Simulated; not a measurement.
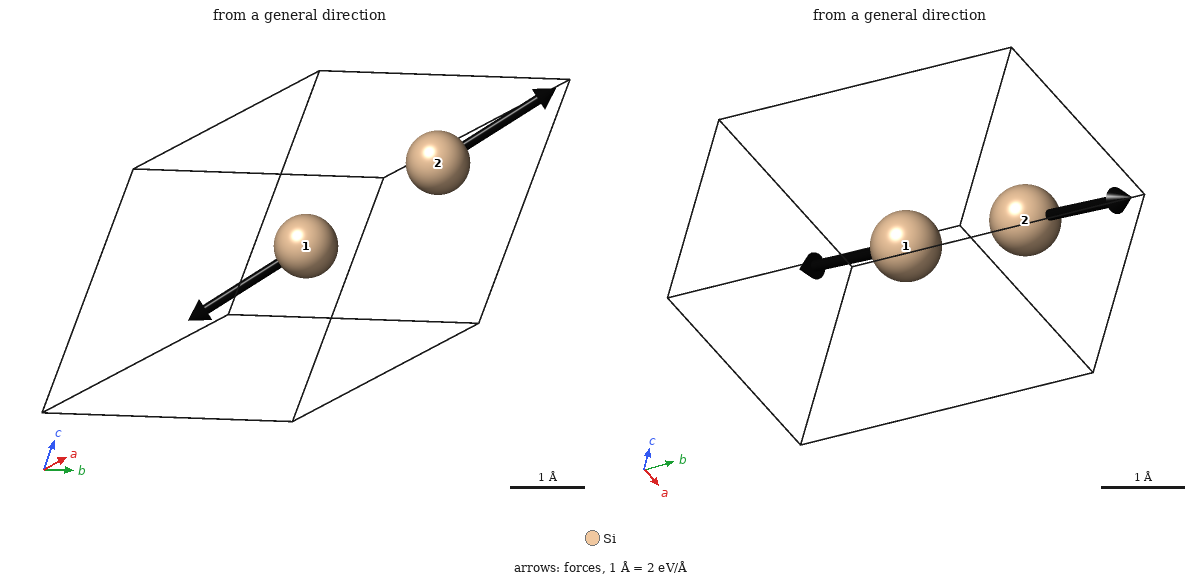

The crystal in a spheres-only representation, seen from two general directions. The wireframe shows the simulation cell. The arrows are the computed forces on the atoms.

System: Si. Theory: DFT r2SCAN, scalar-relativistic, plane waves, PAW. Numerical settings: wavefunction cutoff 500 eV, 10×10×10 k-mesh, Gaussian smearing of 0.05 eV, no spin polarisation.

**Is this an equilibrium geometry?**

No. The atoms still feel forces of up to about 3 eV/Å, far above a usual threshold of 0.01 to 0.03 eV/Å.

**Name the atom under the greatest force.**

Si1 and Si2, about 3 eV/Å.

Provenance: a measured structure from the Crystallography Open Database. The cell was then strained or its atoms displaced on purpose. It was run through an electronic-structure code as a DFT input.

Cost: the r2SCAN single point behind this (2 atoms in its input) took 3.9 s of wall time on one thread of Intel Xeon at 2.7 GHz, with a peak memory of 0.42 GiB. The host was shared with other jobs. The program was a development build.
